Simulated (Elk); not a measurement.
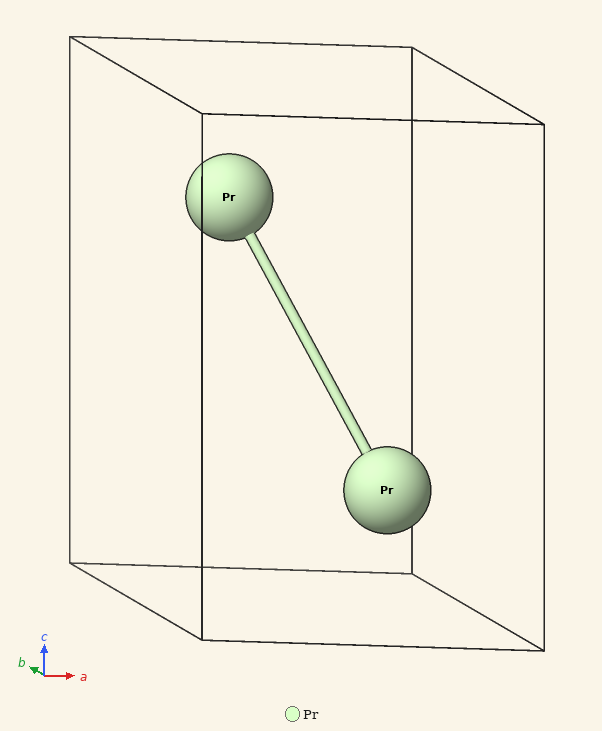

This ball-and-stick model is shown slightly off an axis. The unit cell is outlined; an atom on or near a face, edge or corner is repeated at each equivalent position.

Lattice parameters: a = 3.79 Å, b = 3.79 Å, c = 5.95 Å, α = 90.00°, β = 90.00°, γ = 119.94°.

The composition is Pr.

Question: Describe the connectivity.

Answer: The bonds build a three-dimensional framework.

Question: From which higher-symmetry structure does this one deviate slightly?

Answer: Strictly the space group is Cmcm (No. 63, within 0.01 Å). It is a distorted form of a primitive hexagonal structure, space group P6_3/mmc (No. 194) within 0.25 Å: hexagonal close-packed (Mg type).

It goes back to a structure listed in the Materials Project. Earlier steps of the study may have refined or changed the cell and positions. It was set up as input for a calculation with Elk.

Run time: the Elk run behind this (2 atoms in its input) lasted 0.03 s of wall time on one thread (processor not recorded). The command was `OMP_NUM_THREADS=1 elk`.
